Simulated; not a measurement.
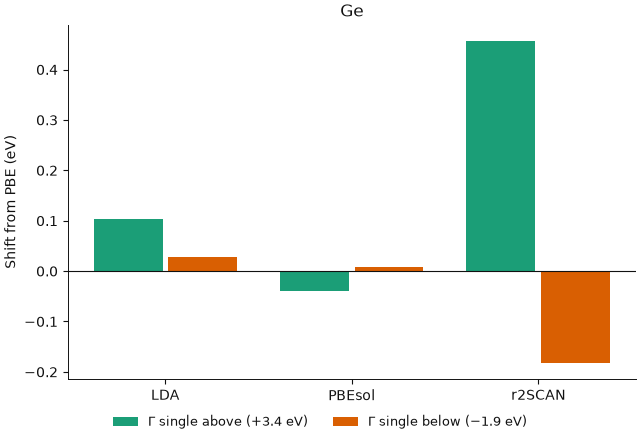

Levels near the Fermi level of Ge, space group Imma, 2 atoms in the primitive cell (a = 3.91 Å, b = 3.91 Å, c = 3.91 Å, α = 100.77°, β = 94.74°, γ = 136.93°), a metal, by four methods on one cell, as shifts from PBE. Each level is counted from the Fermi level of its run and named by k point, degeneracy (spin aside) and side; the legend gives its PBE energy.

> Which method departs most from PBE, and how?

r2SCAN: it moves Γ single above by +0.46 eV and Γ single below by −0.18 eV. At these levels the other methods stay within 0.10 eV of PBE.

| method | Γ single above (eV) | Γ single below (eV) |
| --- | --- | --- |
| LDA | 3.55 | −1.89 |
| PBE | 3.44 | −1.92 |
| PBEsol | 3.40 | −1.91 |
| r2SCAN | 3.90 | −2.10 |

Settings. LDA: all-electron LAPW, 11×11×11 k mesh, Fermi-Dirac smearing of 0.05 eV. PBE: all-electron LAPW, 11×11×11 k mesh, Fermi-Dirac smearing of 0.05 eV. PBEsol: all-electron LAPW, 11×11×11 k mesh, Fermi-Dirac smearing of 0.05 eV. r2SCAN: all-electron LAPW, 11×11×11 k mesh, Fermi-Dirac smearing of 0.05 eV. No run carries moments or holds spin-orbit coupling.

This isn't the form of Ge at room conditions, which is diamond. The Fermi levels are those of this mesh and smearing.

Wall time of the runs with 2 atoms in the input: PBEsol single point, 21 s; LDA single point, 21 s; r2SCAN single point, 24 s; PBE band structure, 48 s. They ran on one thread of Arm Neoverse V1 or Intel Xeon 6975P-C (Granite Rapids). The times give a sense of scale, and aren't a controlled comparison. The hosts were shared, and the program was a development build.
